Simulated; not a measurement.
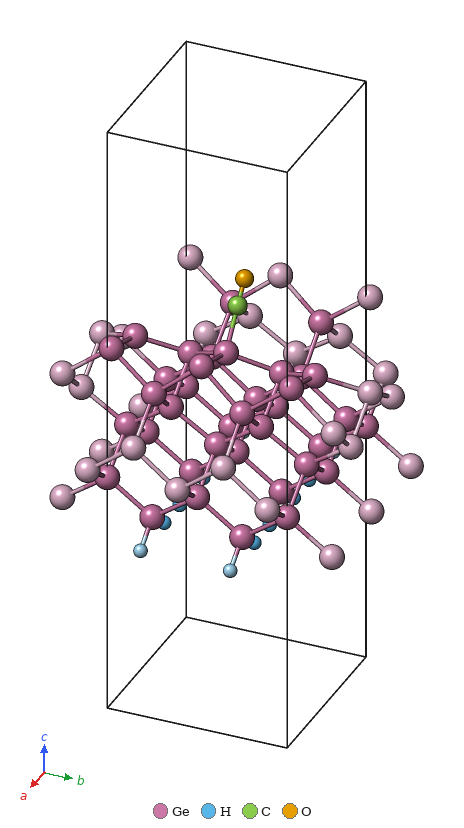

Drawn in the ball-and-stick manner and seen from a general direction. Thin lines show the simulation cell, with boundary atoms drawn in all their periodic places. Bonds that leave the box are completed with the atoms at their other ends, in fainter colours.

In words:

- The structure is one of Ge24H8CO.
- In the cell are 24 Ge, 8 H, 1 C, 1 O, which makes 1 formula unit.
- Coordination numbers from the bonds drawn: Ge 3 to 4 (mean 3.9), H 1, C 2 and O 1.

Provenance: a measured structure from the Crystallography Open Database, from which, or from its relaxed cell, a slab was cut and an adsorbate added. The atoms were relaxed in a fixed cell with the program, DFT PBE+D3(BJ), scalar-relativistic, plane waves, PAW, but for twelve held in place.

The PBE+D3(BJ) relaxation behind this (34 atoms in its input) took 12 min on 8 threads of Intel Xeon Platinum 8488C (Sapphire Rapids), with a peak memory of 6 GiB. The host was shared, so the time is rough. The program was a development build.
